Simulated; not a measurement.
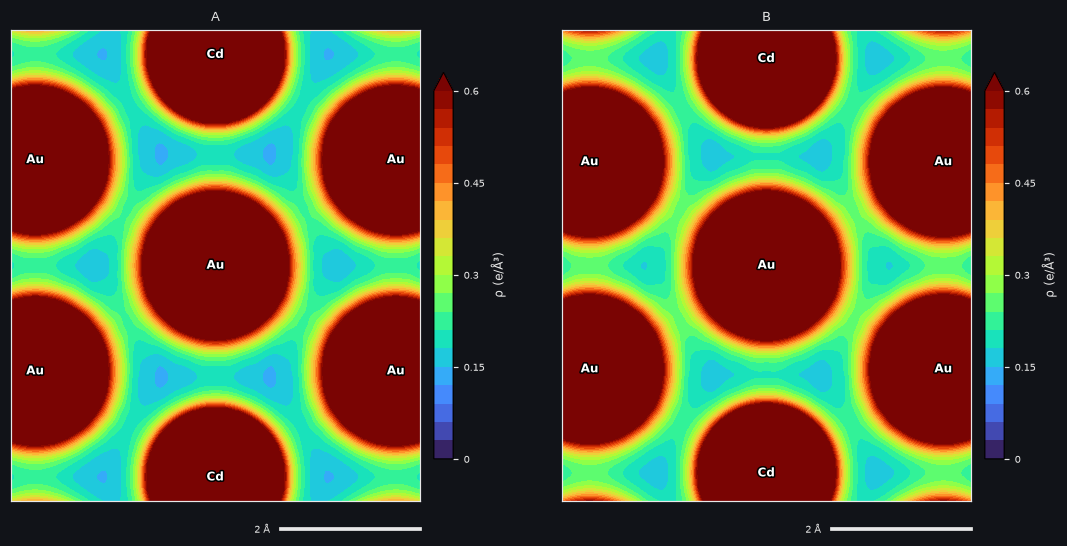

CdAu₃. The valence electron density of two cells that differ in size, on the (110) plane of each (indices in the axes of the calculation cell), at one length scale and on one colour scale: A has 19.2 Å³ an atom and B 18.1.

These are results of Kohn-Sham DFT of a periodic cell, PBE, built-in PAW, not measurements.

The larger cell:

```
Au Cd
1.0
    -2.14092    2.14092    4.18863
     2.14092   -2.14092    4.18863
     2.14092    2.14092   -4.18863
Au Cd
3 1
Cartesian
  0.0000 0.0000 4.1886
  2.1409 0.0000 2.0943
  0.0000 2.1409 2.0943
  0.0000 0.0000 0.0000
```

The smaller cell: a = 5.069 Å, b = 5.069 Å, c = 5.069 Å, α = 131.06°, β = 131.06°, γ = 71.72°.

**What changes from the larger cell to the smaller?**

From the larger cell to the smaller, Cd–Au goes from 2.99 to 2.94 Å, and the density at its midpoint from 0.2 to 0.23 e/Å³; Au–Au goes from 2.99 to 2.94 Å, and the density at its midpoint from 0.23 to 0.26 e/Å³; the pressure goes from −3.6 to 3.0 GPa.

Cost: of two timed runs behind this (PBE single point; inputs of 4 atoms), the shorter needed 6.1 s of wall time and the longer 6.3 s, on 2 threads of Intel Xeon at 2.6 GHz (Ice Lake). The hosts were shared, so the times are rough. The program was a development build.
